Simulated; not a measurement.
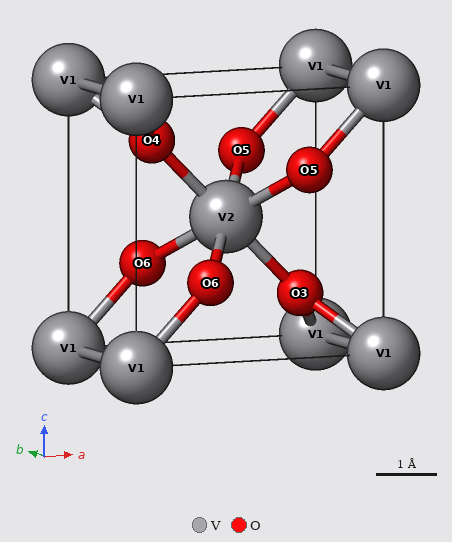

The starting structure (ball-and-stick view of the cell of the calculation, seen slightly off an axis; atoms are numbered from 1 in the order of the input). Near neighbours in the crystal (not all of them lie inside the picture): V has 6 O at 1.90 to 1.93 Å and 2 V at 2.81 Å; O has 3 V at 1.90 to 1.93 Å.

# Geometry relaxation of VO2 (part 1 of 2)

VO2 (6 atoms in the cell), computed with DFT PBE, scalar-relativistic, plane waves, PAW, spin-polarised.

The structure derives from an entry of the Crystallography Open Database. It belongs to a series of runs on one base structure; here: volume × 0.97, shape and atoms relaxed. Figures and captions count atoms from 1; the log counts them from 0 in places.

### Input
```yaml
crystal:
  lattice:
    - [4.5355238168, 0.0, 0.0718773639]
    - [0.0, 2.8096622644, 0.0]
    - [-0.0714701051, 0.0, 4.5380058974]
  atoms:
    - { symbol: V, position: [0.0, 0.0, 0.0], spin: 0.92 }
    - { symbol: V, position: [0.5, 0.5, 0.5], spin: 0.92 }
    - { symbol: O, position: [0.7998225365, 0.5, 0.199813809] }
    - { symbol: O, position: [0.2001774635, 0.5, 0.800186191] }
    - { symbol: O, position: [0.7001915248, 0.0, 0.6998119994] }
    - { symbol: O, position: [0.2998084752, 0.0, 0.3001880006] }
basis:
  ecutwfc: 420
kpoints:
  mp_grid: { grid: [8, 12, 8] }
hamiltonian:
  xc: pbe
scf:
  occupations: { method: gaussian, width: 0.1 }
output:
  forces: true
  stress: true
  eigenvalues: true
  populations: true
  write_density: true
  write_potential: true
  elf: true
  volumetric_format: npy
magnetization:
  spin_polarized: true
relax:
  adjacent_minimum: "off"
  f_tol: 0.01
  max_steps: 30
  cell: { stress_tol: 0.1, fix: [volume] }
```

Hardware: 1 thread of Intel Xeon (Sapphire Rapids), 32 GiB of memory available, shared host.

Command:
```bash
dft run input.yaml --threads 1 --pin off --max-ram 2560MiB --backend cpu --events-out ev --progress --plain --runs-dir out
```

### The program's output
```
Engine: dft, x86_64-unknown-linux-gnu
Pseudopotentials: kind: paw
Pseudopotential: V, paw, valence charge 13, recommended cutoff 420 eV (normal), V.paw
Pseudopotential: O, paw, valence charge 6, recommended cutoff 420 eV (normal), O.paw
Functional definition: PBE
  parameter kappa = 0.804
  parameter beta = 0.06672455060314922
  exchange = pbe_x(kappa = kappa, mu = beta*pi^2/3)
  correlation = pbe_c(beta = beta)
Crystal: 6 atoms, lattice volume = 57.844 Å³
Basis set: ecut = 420 eV, 1129 PW (Γ), exchange–correlation on 64×40×64 points (8 copies of the dense FFT grid, shifted against one another)
Bands: 32, of which v1, the nominal top of the filled ones, is band 25 counted from 1 (24 counted from 0)
Symmetry: 4 space group operations
Space group: P2/m (ITA 10), of the structure as read, at distance tolerance 3.9e-5 Å
Magnetic group: BNS 10.42 (UNI 49), of the structure as read, at distance tolerance 3.9e-5 Å
k-points: 238 of 768
Non-local potential: V, projectors of the file, l = 0: 3, l = 1: 2, l = 2: 3, l = 3: 1
Non-local potential: O, projectors of the file, l = 0: 2, l = 1: 2, l = 2: 1
PAW form: soft (Blöchl's): semilocal exchange-correlation on the pseudo side does not see the compensation charge
PAW one-centre angular grid: V, 590 points (default); XC on 64 Gauss nodes
PAW one-centre angular grid: O, 110 points (default); XC on 64 Gauss nodes
Initial density: superposition of atomic densities (chi_scale 0.1, normalization cell, long waves kept (reshape's long-wave potential 0.00 eV rms))
Starting moments: Σ|m| = 1.84 μB on 2 of 6 sites
Initial wavefunctions: pseudopotential atomic-orbital guess
Functional: x = pbe(κ = 0.804, μ = 0.2195149727645171), c = pbe(β = 0.06672455060314922)
SCF iter   1: F=—  HF=-8099.327913 eV  |F-HF|=—  |Δ(HF+E_count)|=         —  Δρ=3.25e-2 (↑2.78e-2 ↓3.25e-2)  dr2=1.70e0  dr2_m=6.40e-2  M=1.801 μB ∫|m|=1.956 μB  β_m=0.30  ethr=3.10e-3  ⟨swp⟩=5.8  Hψ=52541  notcnv=0
Mixer restart at iter 1: flushing history
preconditioner: auto → Kerker (q_TF=auto, 2.663 Å⁻¹)  [metal: Δε(μ)=0.002 eV  Ē_g=9.980 eV  σ=0.100 eV  W_gap=0.01  n_scr=18 (ndim 8)  ℏωp=28.5 eV  f_vac=0.000  D(μ)=4.27/eV (n_scr^D=46)]
spin=Collinear: Kerker preconditioning applied to the charge; magnetization (m = ρ↑ − ρ↓) channel mixes plain (no charge-response kernel on spin).
SCF iter   2: F=—  HF=-8098.595299 eV  |F-HF|=—  |Δ(HF+E_count)|=   7.33e-1  Δρ=2.21e-2 (↑2.21e-2 ↓2.16e-2)  dr2=8.62e-1  dr2_m=4.39e-2  M=1.840 μB ∫|m|=2.020 μB  β_m=0.52  ethr=3.10e-3  ⟨swp⟩=2.0  Hψ=21438  notcnv=0  defer=618
SCF iter   3: F=—  HF=-8098.706091 eV  |F-HF|=—  |Δ(HF+E_count)|=   1.11e-1  Δρ=1.20e-2 (↑1.20e-2 ↓9.56e-3)  dr2=2.92e-1  dr2_m=1.20e-2  M=1.922 μB ∫|m|=2.155 μB  β_m=0.75  ethr=1.72e-3  ⟨swp⟩=2.1  Hψ=23638  notcnv=0  defer=618
SCF iter   4: F=—  HF=-8098.685679 eV  |F-HF|=—  |Δ(HF+E_count)|=         —  Δρ=4.72e-3 (↑3.14e-3 ↓4.72e-3)  dr2=3.00e-2  dr2_m=1.68e-3  M=1.997 μB ∫|m|=2.346 μB  β_m=0.75  ethr=5.83e-4  ⟨swp⟩=2.5  Hψ=28417  notcnv=0  defer=628
Mixer restart at iter 4: flushing history
SCF iter   5: F=—  HF=-8098.709185 eV  |F-HF|=—  |Δ(HF+E_count)|=   2.35e-2  Δρ=2.09e-3 (↑1.69e-3 ↓2.09e-3)  dr2=8.64e-3  dr2_m=3.48e-4  M=1.997 μB ∫|m|=2.362 μB  β_m=0.87  ethr=6.00e-5  ⟨swp⟩=2.5  Hψ=26793  notcnv=0  defer=672
SCF iter   6: F=—  HF=-8098.715675 eV  |F-HF|=—  |Δ(HF+E_count)|=   6.49e-3  Δρ=6.47e-4 (↑6.47e-4 ↓6.31e-4)  dr2=1.24e-3  dr2_m=9.22e-6  M=1.998 μB ∫|m|=2.376 μB  β_m=0.91  ethr=1.73e-5  ⟨swp⟩=2.4  Hψ=22445  notcnv=0  defer=672
SCF iter   7: F=—  HF=-8098.716174 eV  |F-HF|=—  |Δ(HF+E_count)|=   4.99e-4  Δρ=5.80e-4 (↑5.31e-4 ↓5.80e-4)  dr2=6.55e-4  dr2_m=4.15e-6  M=1.998 μB ∫|m|=2.380 μB  β_m=0.93  ethr=2.47e-6  ⟨swp⟩=2.0  Hψ=25254  notcnv=0  defer=672
SCF iter   8: F=—  HF=-8098.716335 eV  |F-HF|=—  |Δ(HF+E_count)|=   1.62e-4  Δρ=1.31e-4 (↑1.23e-4 ↓1.31e-4)  dr2=4.53e-5  dr2_m=2.20e-6  M=1.998 μB ∫|m|=2.378 μB  β_m=0.96  ethr=1.31e-6  ⟨swp⟩=2.4  Hψ=24397  notcnv=0  defer=672
SCF iter   9: F=—  HF=-8098.716215 eV  |F-HF|=—  |Δ(HF+E_count)|=   1.20e-4  Δρ=7.13e-5 (↑7.13e-5 ↓2.99e-5)  dr2=3.89e-6  dr2_m=5.16e-7  M=1.998 μB ∫|m|=2.377 μB  β_m=0.96  ethr=9.05e-8  ⟨swp⟩=2.1  Hψ=24105  notcnv=0  defer=672
SCF iter  10: F=—  HF=-8098.716217 eV  |F-HF|=—  |Δ(HF+E_count)|=   1.52e-6  Δρ=2.64e-5 (↑2.64e-5 ↓1.74e-5)  dr2=5.05e-7  dr2_m=1.09e-7  M=1.998 μB ∫|m|=2.377 μB  β_m=0.98  ethr=7.78e-9  ⟨swp⟩=2.0  Hψ=25007  notcnv=0  defer=672
SCF iter  11: F=—  HF=-8098.716217 eV  |F-HF|=—  |Δ(HF+E_count)|=   1.63e-7  Δρ=1.42e-5 (↑1.42e-5 ↓9.35e-6)  dr2=2.75e-7  dr2_m=6.21e-9  M=1.998 μB ∫|m|=2.376 μB  β_m=0.89  ethr=1.01e-9  ⟨swp⟩=2.0  Hψ=26054  notcnv=0  defer=672
SCF iter  12: F=—  HF=-8098.716217 eV  |F-HF|=—  |Δ(HF+E_count)|=   2.02e-8  Δρ=8.15e-6 (↑8.15e-6 ↓4.05e-6)  dr2=6.66e-8  dr2_m=5.40e-9  M=1.998 μB ∫|m|=2.376 μB  β_m=0.87  ethr=5.50e-10  ⟨swp⟩=2.0  Hψ=22756  notcnv=0  defer=672
SCF iter  13: F=—  HF=-8098.716217 eV  |F-HF|=—  |Δ(HF+E_count)|=   1.11e-8  Δρ=4.86e-6 (↑4.86e-6 ↓1.20e-6)  dr2=2.41e-8  dr2_m=2.59e-9  M=1.998 μB ∫|m|=2.376 μB  β_m=0.93  ethr=1.33e-10  ⟨swp⟩=2.2  Hψ=20918  notcnv=0  defer=672
SCF iter  14: F=—  HF=-8098.716217 eV  |F-HF|=—  |Δ(HF+E_count)|=  1.28e-10  Δρ=4.72e-6 (↑4.72e-6 ↓1.57e-6)  dr2=1.56e-8  dr2_m=2.90e-9  M=1.998 μB ∫|m|=2.376 μB  β_m=0.71  ethr=4.82e-11  ⟨swp⟩=2.0  Hψ=26019  notcnv=0  defer=672
iter 15 did not close the SCF: its close was put off until two iterations running show no level that it waits for move by more than its bar (scf_convergence_deferred on its scf_iter line)
SCF iter  15: F=-8098.716217 eV  HF=-8098.716217 eV  |F-HF|=3.79e-8  |Δ(HF+E_count)|=   2.60e-9  Δρ=6.20e-6 (↑6.20e-6 ↓6.93e-7)  dr2=4.16e-8  dr2_m=4.15e-9  M=1.998 μB ∫|m|=2.376 μB  β_m=0.85  ethr=3.12e-11  ⟨swp⟩=8.1  Hψ=81744  notcnv=0
iter 16 did not close the SCF: its close was put off until two iterations running show no level that it waits for move by more than its bar (scf_convergence_deferred on its scf_iter line)
SCF iter  16: F=-8098.716217 eV  HF=-8098.716217 eV  |F-HF|=2.90e-9  |Δ(HF+E_count)|=   1.64e-9  Δρ=1.68e-6 (↑1.68e-6 ↓2.33e-7)  dr2=3.22e-9  dr2_m=3.02e-10  M=1.998 μB ∫|m|=2.376 μB  β_m=0.93  ethr=3.12e-11  ⟨swp⟩=5.0  Hψ=68483  notcnv=0
SCF iter  17: F=-8098.716217 eV  HF=-8098.716217 eV  |F-HF|=1.45e-10  |Δ(HF+E_count)|=  1.07e-10  Δρ=3.44e-7 (↑3.44e-7 ↓7.07e-8)  dr2=1.60e-10  dr2_m=1.07e-11  M=1.998 μB ∫|m|=2.376 μB  ethr=6.44e-12  ⟨swp⟩=4.2  Hψ=63237  notcnv=0
the search or the solves at the SCF's close seem to have found levels that the self-consistency loop had missed (the run counts 1). By its estimate they hold under 1e-12 electrons; where the run keeps them, the occupations were computed again with them
SCF 1 converged in 17 iterations: F = -8098.716217 eV  dr2 = 1.60e-10
  greatest PAW one-centre occupation: 1.000 electrons in one spin orbital (limit 2), on the V atom at site 0 (counted from 0), in its partial waves of l = 0
relax step   1: F+E_penalty+E_count = -8098.71621695 eV  Δ(F+E_penalty+E_count) = +0.000e0 eV  max|allowed force component| = 1.167e-1 eV/Å  Δτ_max = 0.0000 Å  P = +7.941 GPa  Ω = 57.844 Å³  fix = [volume]  reactions: volume +7.941 GPa  (17 SCF iters, accepted)
Initial density: handed on by an earlier stage of this run
Starting moments: Σ|m| = 1.84 μB on 2 of 6 sites; this step starts from the density that it was given
Initial wavefunctions: those handed on with the density
iter 1 solved again at ethr=1.37e-7 eV; its pass at ethr=3.10e-3 eV (dr2=6.86e-5 eV) is discarded
SCF iter   1: F=—  HF=-8098.717686 eV  |F-HF|=—  |Δ(HF+E_count)|=         —  Δρ=2.89e-4 (↑2.89e-4 ↓2.42e-4)  dr2=7.17e-5  dr2_m=1.06e-5  M=1.997 μB ∫|m|=2.377 μB  β_m=0.65  ethr=1.37e-7  ⟨swp⟩=1.5  Hψ=67079  notcnv=0
preconditioner: auto → Kerker (q_TF=auto, 2.410 Å⁻¹)  [metal: Δε(μ)=0.007 eV  Ē_g=9.565 eV  σ=0.100 eV  W_gap=0.04  n_scr=10 (ndim 8)  ℏωp=28.5 eV  f_vac=0.025  D(μ)=2.99/eV (n_scr^D=30)]
spin=Collinear: Kerker preconditioning applied to the charge; magnetization (m = ρ↑ − ρ↓) channel mixes plain (no charge-response kernel on spin).
SCF iter   2: F=—  HF=-8098.717668 eV  |F-HF|=—  |Δ(HF+E_count)|=   1.83e-5  Δρ=1.32e-4 (↑1.32e-4 ↓1.08e-4)  dr2=1.75e-5  dr2_m=2.12e-6  M=1.998 μB ∫|m|=2.377 μB  β_m=0.65  ethr=1.37e-7  ⟨swp⟩=2.3  Hψ=22518  notcnv=0
SCF iter   3: F=—  HF=-8098.717675 eV  |F-HF|=—  |Δ(HF+E_count)|=   6.82e-6  Δρ=4.21e-5 (↑4.21e-5 ↓3.36e-5)  dr2=2.53e-6  dr2_m=1.54e-7  M=1.998 μB ∫|m|=2.377 μB  β_m=0.74  ethr=3.50e-8  ⟨swp⟩=2.4  Hψ=25873  notcnv=0
SCF iter   4: F=—  HF=-8098.717676 eV  |F-HF|=—  |Δ(HF+E_count)|=   6.65e-7  Δρ=1.69e-5 (↑1.69e-5 ↓1.36e-5)  dr2=5.93e-7  dr2_m=1.55e-8  M=1.998 μB ∫|m|=2.377 μB  β_m=0.87  ethr=5.05e-9  ⟨swp⟩=2.3  Hψ=22860  notcnv=0
SCF iter   5: F=—  HF=-8098.717676 eV  |F-HF|=—  |Δ(HF+E_count)|=   4.93e-8  Δρ=2.15e-5 (↑2.15e-5 ↓1.55e-5)  dr2=6.73e-7  dr2_m=1.76e-8  M=1.998 μB ∫|m|=2.377 μB  β_m=0.75  ethr=1.19e-9  ⟨swp⟩=2.0  Hψ=23321  notcnv=0
SCF iter   6: F=-8098.717675 eV  HF=-8098.717676 eV  |F-HF|=3.43e-7  |Δ(HF+E_count)|=   3.86e-8  Δρ=1.49e-5 (↑1.49e-5 ↓1.15e-5)  dr2=3.98e-7  dr2_m=2.54e-9  M=1.998 μB ∫|m|=2.377 μB  ethr=1.19e-9  ⟨swp⟩=6.1  Hψ=85783  notcnv=0
SCF 2 converged in 6 iterations: F = -8098.717675 eV  dr2 = 3.98e-7
  greatest PAW one-centre occupation: 1.000 electrons in one spin orbital (limit 2), on the V atom at site 1 (counted from 0), in its partial waves of l = 0
relax step   2: F+E_penalty+E_count = -8098.71767522 eV  Δ(F+E_penalty+E_count) = -1.458e-3 eV  max|allowed force component| = 8.147e-2 eV/Å  Δτ_max = 0.0026 Å  P = +7.786 GPa  Ω = 57.844 Å³  energy of the carried Pulay correction = +1.036e-16 eV  fix = [volume]  reactions: volume +7.786 GPa  (6 SCF iters, dr2 threshold 6.00e-7 eV, accepted)
iter 1 solved again at ethr=9.10e-7 eV; its pass at ethr=3.10e-3 eV (dr2=4.55e-4 eV) is discarded
SCF iter   1: F=—  HF=-8098.719294 eV  |F-HF|=—  |Δ(HF+E_count)|=         —  Δρ=6.68e-4 (↑6.68e-4 ↓6.21e-4)  dr2=5.06e-4  dr2_m=5.53e-5  M=1.998 μB ∫|m|=2.380 μB  β_m=0.65  ethr=9.10e-7  ⟨swp⟩=2.1  Hψ=72783  notcnv=0
preconditioner: auto → Kerker (q_TF=auto, 2.410 Å⁻¹)  [metal: Δε(μ)=0.016 eV  Ē_g=9.551 eV  σ=0.100 eV  W_gap=0.09  n_scr=10 (ndim 8)  ℏωp=28.5 eV  f_vac=0.024  D(μ)=2.92/eV (n_scr^D=30)]
spin=Collinear: Kerker preconditioning applied to the charge; magnetization (m = ρ↑ − ρ↓) channel mixes plain (no charge-response kernel on spin).
SCF iter   2: F=—  HF=-8098.719176 eV  |F-HF|=—  |Δ(HF+E_count)|=   1.17e-4  Δρ=2.95e-4 (↑2.95e-4 ↓2.84e-4)  dr2=1.25e-4  dr2_m=1.02e-5  M=1.998 μB ∫|m|=2.380 μB  β_m=0.65  ethr=9.10e-7  ⟨swp⟩=2.1  Hψ=22111  notcnv=0
SCF iter   3: F=—  HF=-8098.719223 eV  |F-HF|=—  |Δ(HF+E_count)|=   4.63e-5  Δρ=9.25e-5 (↑9.25e-5 ↓8.90e-5)  dr2=1.81e-5  dr2_m=5.01e-7  M=1.998 μB ∫|m|=2.380 μB  β_m=0.74  ethr=2.50e-7  ⟨swp⟩=2.2  Hψ=23624  notcnv=0
SCF iter   4: F=—  HF=-8098.719226 eV  |F-HF|=—  |Δ(HF+E_count)|=   3.27e-6  Δρ=3.85e-5 (↑3.85e-5 ↓3.49e-5)  dr2=4.08e-6  dr2_m=4.25e-8  M=1.998 μB ∫|m|=2.380 μB  β_m=0.87  ethr=3.62e-8  ⟨swp⟩=2.3  Hψ=22702  notcnv=0
SCF iter   5: F=—  HF=-8098.719225 eV  |F-HF|=—  |Δ(HF+E_count)|=   9.33e-7  Δρ=3.06e-5 (↑3.06e-5 ↓2.29e-5)  dr2=1.28e-6  dr2_m=4.27e-8  M=1.998 μB ∫|m|=2.380 μB  β_m=0.82  ethr=8.16e-9  ⟨swp⟩=2.0  Hψ=23364  notcnv=0
SCF iter   6: F=—  HF=-8098.719225 eV  |F-HF|=—  |Δ(HF+E_count)|=   3.45e-7  Δρ=1.54e-5 (↑1.54e-5 ↓1.29e-5)  dr2=3.87e-7  dr2_m=3.61e-9  M=1.998 μB ∫|m|=2.380 μB  β_m=0.81  ethr=2.57e-9  ⟨swp⟩=2.0  Hψ=22298  notcnv=0
SCF iter   7: F=-8098.719226 eV  HF=-8098.719226 eV  |F-HF|=2.38e-7  |Δ(HF+E_count)|=   3.25e-7  Δρ=1.32e-5 (↑1.32e-5 ↓7.58e-6)  dr2=2.96e-7  dr2_m=1.04e-8  M=1.998 μB ∫|m|=2.380 μB  ethr=7.74e-10  ⟨swp⟩=5.8  Hψ=89807  notcnv=0
the search or the solves at the SCF's close seem to have found levels that the self-consistency loop had missed (the run counts 4). By its estimate they hold under 1e-12 electrons; where the run keeps them, the occupations were computed again with them
SCF 3 converged in 7 iterations: F = -8098.719226 eV  dr2 = 2.96e-7
relax step   3: F+E_penalty+E_count = -8098.71922551 eV  Δ(F+E_penalty+E_count) = -1.550e-3 eV  max|allowed force component| = 1.378e-3 eV/Å  Δτ_max = 0.0056 Å  P = +7.423 GPa  Ω = 57.844 Å³  energy of the carried Pulay correction = +1.036e-16 eV  fix = [volume]  reactions: volume +7.423 GPa  (7 SCF iters, dr2 threshold 6.00e-7 eV, accepted)
Initial wavefunctions: pseudopotential atomic-orbital guess (no wavefunctions were taken with the density)
iter 1 solved again at ethr=7.11e-8 eV; its pass at ethr=3.10e-3 eV (dr2=3.55e-5 eV) is discarded
SCF iter   1: F=—  HF=-8098.719225 eV  |F-HF|=—  |Δ(HF+E_count)|=         —  Δρ=8.41e-6 (↑8.41e-6 ↓8.07e-6)  dr2=5.93e-8  dr2_m=7.69e-10  M=1.998 μB ∫|m|=2.380 μB  β_m=0.65  ethr=7.11e-8  ⟨swp⟩=3.6  Hψ=96381  notcnv=0
preconditioner: auto → Kerker (q_TF=auto, 2.410 Å⁻¹)  [metal: Δε(μ)=0.014 eV  Ē_g=9.557 eV  σ=0.100 eV  W_gap=0.08  n_scr=10 (ndim 8)  ℏωp=28.5 eV  f_vac=0.024  D(μ)=2.92/eV (n_scr^D=30)]
spin=Collinear: Kerker preconditioning applied to the charge; magnetization (m = ρ↑ − ρ↓) channel mixes plain (no charge-response kernel on spin).
SCF iter   2: F=—  HF=-8098.719225 eV  |F-HF|=—  |Δ(HF+E_count)|=   6.57e-7  Δρ=3.92e-6 (↑3.92e-6 ↓3.73e-6)  dr2=1.76e-8  dr2_m=1.04e-10  M=1.998 μB ∫|m|=2.380 μB  β_m=0.60  ethr=1.19e-10  ⟨swp⟩=2.1  Hψ=23714  notcnv=0
SCF iter   3: F=—  HF=-8098.719225 eV  |F-HF|=—  |Δ(HF+E_count)|=   1.56e-8  Δρ=2.12e-6 (↑2.12e-6 ↓1.96e-6)  dr2=7.59e-9  dr2_m=5.41e-11  M=1.998 μB ∫|m|=2.380 μB  β_m=0.74  ethr=3.52e-11  ⟨swp⟩=2.0  Hψ=21080  notcnv=0
SCF iter   4: F=—  HF=-8098.719225 eV  |F-HF|=—  |Δ(HF+E_count)|=   7.97e-9  Δρ=8.90e-7 (↑8.90e-7 ↓6.17e-7)  dr2=6.37e-10  dr2_m=6.50e-11  M=1.998 μB ∫|m|=2.380 μB  β_m=0.87  ethr=1.52e-11  ⟨swp⟩=2.0  Hψ=22875  notcnv=0
SCF iter   5: F=—  HF=-8098.719225 eV  |F-HF|=—  |Δ(HF+E_count)|=   1.09e-9  Δρ=4.92e-7 (↑4.92e-7 ↓2.74e-7)  dr2=3.09e-10  dr2_m=2.36e-11  M=1.998 μB ∫|m|=2.380 μB  β_m=0.93  ethr=1.27e-12  ⟨swp⟩=2.0  Hψ=25961  notcnv=0
SCF iter   6: F=—  HF=-8098.719225 eV  |F-HF|=—  |Δ(HF+E_count)|=  2.51e-10  Δρ=3.16e-7 (↑3.16e-7 ↓1.54e-7)  dr2=2.05e-10  dr2_m=9.35e-12  M=1.998 μB ∫|m|=2.380 μB  β_m=0.97  ethr=1.00e-12  ⟨swp⟩=2.0  Hψ=21759  notcnv=0
SCF iter   7: F=—  HF=-8098.719225 eV  |F-HF|=—  |Δ(HF+E_count)|=  3.73e-11  Δρ=1.18e-7 (↑1.18e-7 ↓8.74e-8)  dr2=1.79e-11  dr2_m=1.10e-12  M=1.998 μB ∫|m|=2.380 μB  β_m=0.98  ethr=1.00e-12  ⟨swp⟩=2.0  Hψ=20865  notcnv=0
SCF iter   8: F=—  HF=-8098.719225 eV  |F-HF|=—  |Δ(HF+E_count)|=  2.73e-11  Δρ=7.71e-8 (↑7.71e-8 ↓2.54e-8)  dr2=4.22e-12  dr2_m=7.48e-13  M=1.998 μB ∫|m|=2.380 μB  β_m=0.99  ethr=1.00e-12  ⟨swp⟩=1.0  Hψ=15232  notcnv=0
SCF iter   9: F=-8098.719225 eV  HF=-8098.719225 eV  |F-HF|=2.73e-11  |Δ(HF+E_count)|=  1.00e-11  Δρ=1.37e-7 (↑1.37e-7 ↓6.16e-8)  dr2=2.82e-11  dr2_m=1.45e-12  M=1.998 μB ∫|m|=2.380 μB  ethr=1.00e-12  ⟨swp⟩=4.0  Hψ=59828  notcnv=0
SCF 4 converged in 9 iterations: F = -8098.719225 eV  dr2 = 2.82e-11
relax step   4: F+E_penalty+E_count = -8098.71922456 eV  Δ(F+E_penalty+E_count) = +9.512e-7 eV  max|allowed force component| = 1.327e-3 eV/Å  Δτ_max = 0.0000 Å  P = +7.423 GPa  Ω = 57.844 Å³  fix = [volume]  reactions: volume +7.423 GPa  stress off target by 2.37e-2 GPa on what of the cell is left free  SCF on the basis re-selected at this cell (its energy is not comparable with the rows above)  (9 SCF iters)
```

Run time: the PBE fixed-volume relaxation behind this (6 atoms in its input) took 2.5 min on one thread of Intel Xeon Platinum 8488C (Sapphire Rapids). The machine was shared, and the program was a development build.
